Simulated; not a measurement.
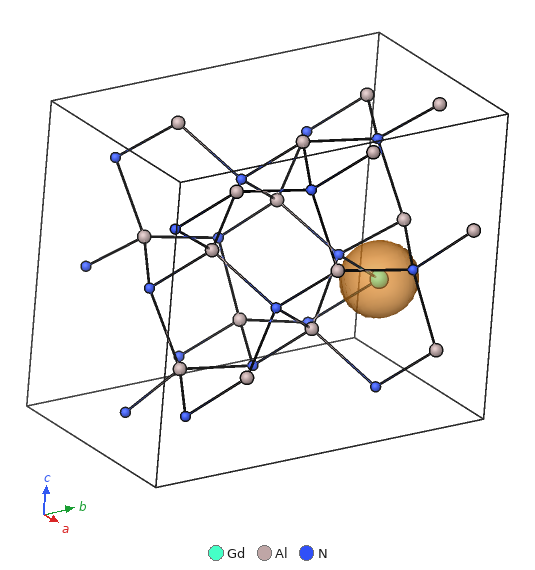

*GdAl$_{17}$N$_{18}$ (cell with a defect). Isosurface of the magnetisation density (up minus down) at +0.3 e/Å³ (orange), seen slightly off an axis. Sticks mark near contacts.*

Spin-polarised.

Method: DFT PBEsol, scalar-relativistic, plane waves, PAW.

Which atoms carry the moments, and with what signs?

Answer. The largest spin moments sit on Gd: +6.7 μB in one cell of 36 atoms: a single local moment. The cell of the calculation (36 atoms) carries 7.0 μB of net spin moment.

Cost: the PBEsol relaxation behind this (36 atoms in its input) needed 37 s of wall time on 8 threads of Arm Neoverse V1, with a peak memory of 1 GiB. The host was shared with other jobs. The program was a development build.
